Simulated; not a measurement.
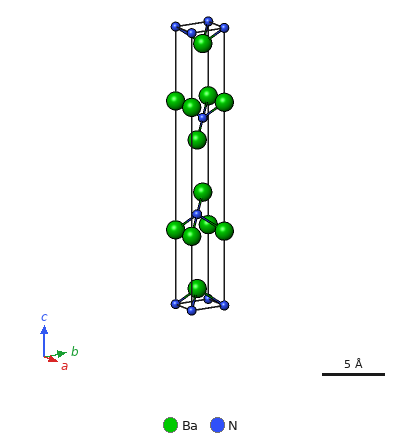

Fig. 1: The structure as given in the input (ball-and-stick view of the cell 3 times as large as that of the calculation, set on its symmetry axes, seen slightly off an axis). An atom can appear more than once, as a periodic image. Near neighbours in the periodic cell (some may lie outside the picture): Ba has 3 N at 2.76 Å; N has 6 Ba at 2.76 Å.

# Band-structure calculation, with input and output: Ba2N

- system: Ba2N (3 atoms in the cell)
- method: DFT PBE, scalar-relativistic, plane waves, PAW, no spin polarisation

The structure derives from an entry of the Crystallography Open Database.

### The program's output
```
basis.fft_grid_basis auto: the FFT boxes are laid along the combinations [[1, -1, 0], [0, 1, 0], [0, -1, 1]] of the cell's own vectors, 4.024, 7.932 and 4.024 Å long. The dense box has 27×54×27 points. Along the cell's own vectors, as sized, it would have 54×54×54, 4.00 times as many. Of the 12 symmetry operations that the crystal satisfies within crystal.symmetry.tolerance (time reversal apart; of a slab, those that keep its plane) the dense box along the cell's own vectors carries 12, and the one as laid loses 8 of those. basis.fft_grid_basis: typed keeps the cell's own vectors: state it where this run's energies or levels are differenced outside the engine with another run's, or held beside a run that keeps those vectors. Those combinations have planes normal to reciprocal vector 3, as the cell's own vectors have. Each planar average written beside output.write_density, output.write_potential has a row for each plane of the box: 27. The volumetric files lie along those combinations, not along the cell's own vectors: a cube or XSF file states them, and fields.json those of NumPy files.
scf.n_extra_bands = 14 over 13 filled bands (N_el = 25.0): the run solves 27 bands
Engine: dft, aarch64-unknown-linux-gnu
Pseudopotentials: kind: paw
Pseudopotential: Ba, paw, valence charge 10, recommended cutoff 420 eV (normal), Ba.paw
Pseudopotential: N, paw, valence charge 5, recommended cutoff 420 eV (normal), N.paw
Functional definition: PBE
  parameter kappa = 0.804
  parameter beta = 0.06672455060314922
  exchange = pbe_x(kappa = kappa, mu = beta*pi^2/3)
  correlation = pbe_c(beta = beta)
Crystal: 3 atoms, lattice volume = 106.376 Å³
Basis set: ecut = 420 eV, 2077 PW (Γ), FFT grids on a1−a2, a2, −a2+a3, exchange–correlation on 54×108×54 points (8 copies of the dense FFT grid, shifted against one another)
Bands: 27, of which v1, the nominal top of the filled ones, is band 13 counted from 1 (12 counted from 0)
Symmetry: 12 space group operations
Space group: R-3m (ITA 166), of the structure as read, at distance tolerance 4.7e-5 Å
k-points: 116 of 1000
Non-local potential: Ba, projectors of the file, l = 0: 3, l = 1: 2, l = 2: 2, l = 3: 2
Non-local potential: N, projectors of the file, l = 0: 2, l = 1: 2, l = 2: 1
PAW form: soft (Blöchl's): semilocal exchange-correlation on the pseudo side does not see the compensation charge
PAW one-centre angular grid: Ba, 194 points (default); XC on 64 Gauss nodes
PAW one-centre angular grid: N, 110 points (default); XC on 64 Gauss nodes
Initial density: superposition of atomic densities (neutral atoms: chi_scale 0, normalization atom), corrected by the library's trained network
Initial wavefunctions: pseudopotential atomic-orbital guess
Functional: x = pbe(κ = 0.804, μ = 0.2195149727645171), c = pbe(β = 0.06672455060314922)
SCF iter   1: F=—  HF=-12284.411699 eV  |F-HF|=—  |Δ(HF+E_count)|=         —  Δρ=4.10e-3  dr2=4.70e-2  ethr=1.77e-3  ⟨swp⟩=7.2  Hψ=19380  notcnv=0  defer=429
preconditioner: auto → Kerker (q_TF=auto, 2.143 Å⁻¹)  [metal: Δε(μ)=0.009 eV  Ē_g=13.679 eV  σ=0.050 eV  W_gap=0.10  n_scr=22 (ndim 8)  ℏωp=16.5 eV  f_vac=0.000  D(μ)=3.57/eV (n_scr^D=28)]
SCF iter   2: F=—  HF=-12284.407493 eV  |F-HF|=—  |Δ(HF+E_count)|=   4.21e-3  Δρ=2.14e-3  dr2=2.52e-2  ethr=1.88e-4  ⟨swp⟩=1.2  Hψ=4081  notcnv=0  defer=642
SCF iter   3: F=—  HF=-12284.404155 eV  |F-HF|=—  |Δ(HF+E_count)|=   3.34e-3  Δρ=6.47e-4  dr2=2.65e-3  ethr=1.01e-4  ⟨swp⟩=2.4  Hψ=3043  notcnv=0  defer=642
SCF iter   4: F=—  HF=-12284.403750 eV  |F-HF|=—  |Δ(HF+E_count)|=   4.05e-4  Δρ=2.91e-4  dr2=5.71e-4  ethr=1.06e-5  ⟨swp⟩=1.4  Hψ=2193  notcnv=0  defer=642
SCF iter   5: F=—  HF=-12284.403648 eV  |F-HF|=—  |Δ(HF+E_count)|=   1.02e-4  Δρ=7.15e-5  dr2=1.58e-5  ethr=2.28e-6  ⟨swp⟩=1.8  Hψ=2343  notcnv=0  defer=642
SCF iter   6: F=—  HF=-12284.403654 eV  |F-HF|=—  |Δ(HF+E_count)|=   5.61e-6  Δρ=1.98e-5  dr2=8.30e-7  ethr=6.32e-8  ⟨swp⟩=2.4  Hψ=3193  notcnv=0  defer=645
SCF iter   7: F=-12284.403654 eV  HF=-12284.403654 eV  |F-HF|=1.41e-8  |Δ(HF+E_count)|=   2.11e-7  Δρ=5.16e-6  dr2=4.49e-8  ethr=4.00e-10  ⟨swp⟩=18.5  Hψ=31026  notcnv=0
SCF 1 converged in 7 iterations: F = -12284.403654 eV  dr2 = 4.49e-8
  greatest PAW one-centre occupation: 0.957 electrons in one spin orbital (limit 2), on the Ba atom at site 1 (counted from 0), in its partial waves of l = 0
NSCF: frozen V_eff on 101 k-points
NSCF: frozen V_eff on 344 k-points
SCF converged after 7 iterations
Free energy (F): -12284.403654 eV
Harris-Foulkes:  -12284.403654 eV  (|F-HF|=1.41e-8)
Internal energy: -12284.399072 eV  (E = F + TS)
E sigma→0 (E₀):  -12284.401363 eV
Entropy (-TS):   -0.004582 eV (-1.527 meV/atom)
Fermi energy:    7.765887 eV
--- Per-component energies (eV) ---
  E_band       = -115.268507
  E_kinetic    = 465.368806
  E_local      = -1252.485986  (includes V_loc(G=0)·N_el)
  E_nonlocal   = 160.330208
  E_hartree    = 474.736976
  E_xc         = -396.613225
  E_vxc        = -348.207449  (∫ρ·V_xc dr)
  E_paw        = -10578.289968  (= ΣΔE_a)
  E_vpaw       = -89.748597  (= ΣTr[D̂ρ^β])
  E_aug_tail   = 0.000085  (compensation charges beyond the density's cutoff)
  E_ewald      = -1157.445967
  E_smearing   = -0.004582  (= −TS)
  E_closure    = 0.000000  (closes the sum)
  Σ components = -12284.403654   (vs F -12284.403654, Δ=0.00e0)
--- Forces (eV/Å), atoms counted from 1 ---
  atom   1  Ba     0.00000000     0.00000000     0.00027425
  atom   2  Ba     0.00000000    -0.00000000    -0.00027425
  atom   3  N     -0.00000000     0.00000000     0.00000000
  max |Σ_I F_I| component: 2.89e-19 eV/Å
--- Stress (GPa, compression-positive) ---
        0.002527       0.000000       0.000000
        0.000000       0.002527       0.000000
        0.000000       0.000000       0.008260
  P = ⅓ Tr σ = 0.0044 GPa (0.044 kbar)
--- Band table (eV; the first three rows and the last of 116) ---
  k-point 0: bands = ["-20.4736", "-20.3108", "-6.8847", "-5.2854", "-5.2854", "-5.2158", "-5.1720", "-5.1720", "-3.4597", "4.9385", "5.7354", "5.7354", "6.2238", "9.3789", "9.6445", "10.1488", "10.1488", "11.7300", "11.7555", "11.7555", "11.8105", "11.9657", "11.9657", "13.8881", "13.8881", "14.1734", "14.5910"]
  k-point 1: bands = ["-20.4597", "-20.3041", "-6.8679", "-5.4319", "-5.3242", "-5.2902", "-5.1919", "-5.1786", "-3.4036", "5.1018", "5.5267", "5.7818", "6.6158", "9.2553", "9.5279", "10.0157", "10.2897", "11.0332", "11.5916", "11.7764", "12.0997", "12.3867", "12.7378", "13.6549", "13.7552", "14.1599", "14.7405"]
  k-point 2: bands = ["-20.4222", "-20.2873", "-6.8487", "-5.7366", "-5.4990", "-5.4127", "-5.2071", "-5.1992", "-3.3368", "5.3032", "5.6298", "5.8877", "7.1007", "8.7418", "9.5668", "10.0131", "10.5272", "10.6535", "11.7680", "11.7856", "12.1511", "12.8839", "13.3844", "13.6206", "13.8484", "14.5954", "14.8799"]
  k-point 115: bands = ["-20.4705", "-20.3141", "-6.8414", "-5.3073", "-5.2822", "-5.2822", "-5.1753", "-5.1753", "-3.4147", "4.8383", "5.7402", "5.7402", "6.9875", "8.0963", "9.8602", "10.2087", "10.2087", "10.8410", "11.6946", "11.6946", "11.8468", "11.8468", "13.6567", "13.6610", "13.7773", "13.7773", "14.9903"]
--- Löwdin populations: 3 sites ---
  site symbol       q [e]
     0     Ba      8.6221
     1     Ba      8.6221
     2      N      6.7161
  spilling = 0.041588 (of n_electrons = 25.000000)
--- Bader charges: 3 sites ---
  site symbol  charge [e]  shift [e]
     0     Ba      0.8730     0.0000
     1     Ba      0.8729     0.0000
     2      N     -1.7459     0.0000
  estimated error of the sums over rays = 1.9e-4 e
```

### File bader_charges.tsv
```
# site	symbol	x_ang	y_ang	z_ang	partial_charge_e	electrons	volume_ang3	relative_density_drop	shared_charge_e	partial_wave_shift_e
# quadrature_error_electrons = 1.9e-4
0	Ba	0.0000	0.0000	6.0927	0.87296	55.12704	43.12	-	0.87296	0.00000
1	Ba	0.0000	0.0000	16.6599	0.87294	55.12706	43.12	-	0.87294	0.00000
2	N	0.0000	0.0000	0.0000	-1.74590	8.74590	20.14	-	-1.74590	0.00000
```

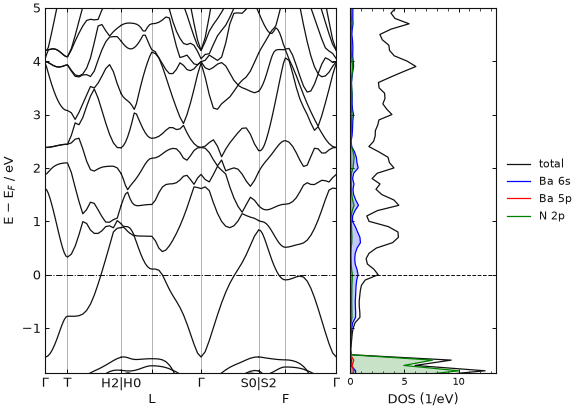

Fig. 2: Band structure along Γ–T–H2|H0–L–Γ–S0|S2–F–Γ and density of states (projected on Löwdin-orthogonalised atomic shells), with energies from the Fermi level. Bands cross the Fermi level: a metal at this level of theory.

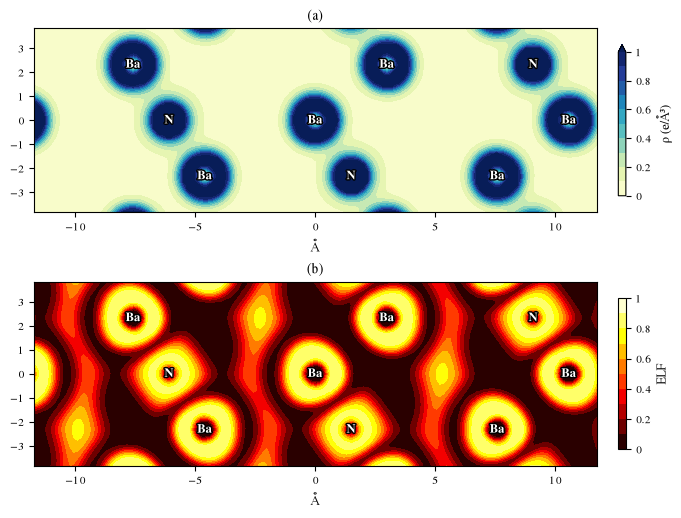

Fig. 3: (a) valence charge density (pseudo); (b) electron localisation function on the (110) plane of the conventional cell. Atoms in the plane: Ba and N. Ba–N (2.76 Å): ρ at the midpoint is about 0.25 e/Å³; the ELF is about 0.15 at the midpoint; no shared pair; the contact is polar. Away from the nuclei the density in this plane falls to 0.02 e/Å³ at its lowest.  The strong features right at Ba lie inside the PAW spheres (semicore, d or f shells) and say nothing about bonding. The fields are those of the smooth PAW valence density.

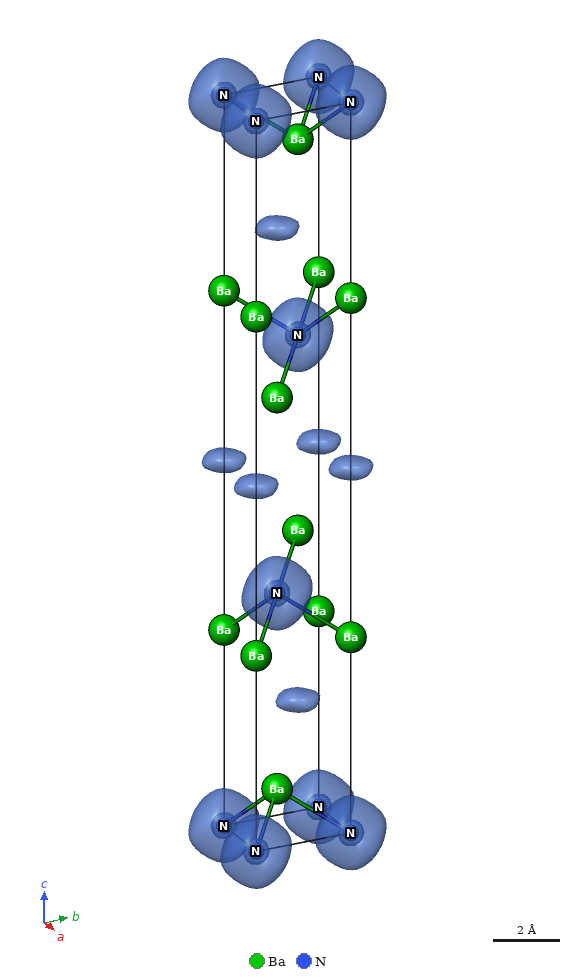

Fig. 4: Isosurface of the ELF at 0.65 (blue), seen slightly off an axis. Core shells and regions of very low density are left out. Sticks mark near contacts. The outline is the cell set on symmetry axes. Along the contacts the grid gives the following. Ba–N (2.76 Å): the ELF is about 0.15 at the midpoint; no shared pair; the contact is polar.

This output came from the following input.

### Input file
```yaml
crystal:
  lattice:
    - [2.012200681, 1.1617446049, 7.5842275657]
    - [-2.012200681, 1.1617446049, 7.5842275657]
    - [0.0, -2.3234892097, 7.5842275658]
  atoms:
    - { symbol: Ba, position: [0.2677809647, 0.2677809647, 0.2677809647] }
    - { symbol: Ba, position: [0.7322190353, 0.7322190353, 0.7322190353] }
    - { symbol: "N", position: [0.0, 0.0, 0.0] }
basis:
  ecutwfc: 420
  ecutrho_ratio: 4
kpoints:
  mp_grid: { grid: [10, 10, 10] }
  band_path:
    path:
      - [[0.0, 0.0, 0.0], [0.5, 0.5, 0.5], [0.81769079, 0.18230921, 0.5]]
      - [[0.5, -0.18230921, 0.18230921], [0.5, 0.0, 0.0], [0.0, 0.0, 0.0], [0.3411546, -0.3411546, 0.0]]
      - [[0.6588454, 0.0, 0.3411546], [0.5, 0.0, 0.5], [0.0, 0.0, 0.0]]
    npoints: 14
hamiltonian:
  xc: pbe
scf:
  occupations: { method: gaussian, width: 0.05 }
  n_extra_bands: 14
output:
  forces: true
  stress: true
  eigenvalues: true
  populations: true
  dos: { projected: true, de: 0.02, nscf_kmesh: { grid: [15, 15, 15] } }
  bader: true
  write_density: true
  write_potential: true
  elf: true
  volumetric_format: npy
```

Launch command:
```bash
dft run input.yaml --threads 4 --pin off --max-ram 7168MiB --backend cpu --events-out ev --progress --plain --runs-dir out
```

### Summary

| quantity | value |
| --- | --- |
| outcome | converged |
| space group (tolerance 0.01 Å) | R-3m (166) |
| electrons treated | 25 |
| free energy | −12284.4037 eV |
| Fermi energy | 7.766 eV |
| gap on the k-point mesh | none (metallic) |
| pressure | 0.00 GPa |
| largest force (length of the vector) | under 0.001 eV/Å |
| hardware | 4 threads of Arm Neoverse V2, 24 GiB of memory available, shared host |
| wall time | 17 s (CPU time 66 s) |
| peak memory | 0.8 GiB |

The cell holds an odd number of electrons but the run has no spin polarisation.
